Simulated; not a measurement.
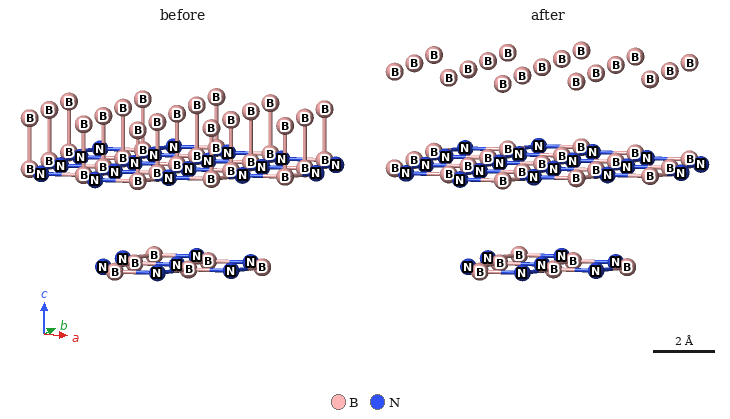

The structure of a slab of composition B5N4 (cut from the P6_3/mmc phase) before (left) and after (right) a constrained relaxation, at one scale.

A ball-and-stick model of the atoms within 5.8 Å of the atom that moves most (axes of the 3 × 3 repeat of the cell, outlined in the plane, without the vacuum), seen slightly off an axis.

Case: B put at a top B site. The slab is the (0 0 1) face of BN with B on it. 4 atoms are held fixed.

All numbers below come from DFT PBE+D3(BJ), scalar-relativistic, plane waves, PAW. Set-up: plane-wave cutoff 420 eV; k-point mesh 12 × 12 × 1; occupations gaussian; smearing width 0.05 eV; collinear spin; dipole correction; atoms relaxed in a fixed cell; force threshold 0.03 eV/Å; at most 70 steps.

> What changed between the two?

The energy falls by 1.146 eV per cell of the calculation in 12 geometry steps. The largest force component goes from 4.1 to 0.01 eV/Å. The forces were under the threshold at step 10 (counted from 0), but the run went on from there. The atom that moves furthest is a B atom (1.54 Å along the normal (+c)). Largest moves by element: B 1.54 Å, N 0.01 Å. The cell doesn't change. Some distances before and after: B–B 1.680 → 3.196 Å. Near contacts open, among them: B–B (1.68 → 3.20 Å). The program noted that the starting moments weren't kept. The run may lie on a higher electronic state than the lowest, so the end point isn't shown to be the ground-state structure. Cost: 3.6 min on 2 threads of Arm Neoverse V2 (shared host), peak memory 0.46 GiB.

Limits of the set-up: the periodic images lie only 2.5 Å apart, so the values are limited by the cell's size.
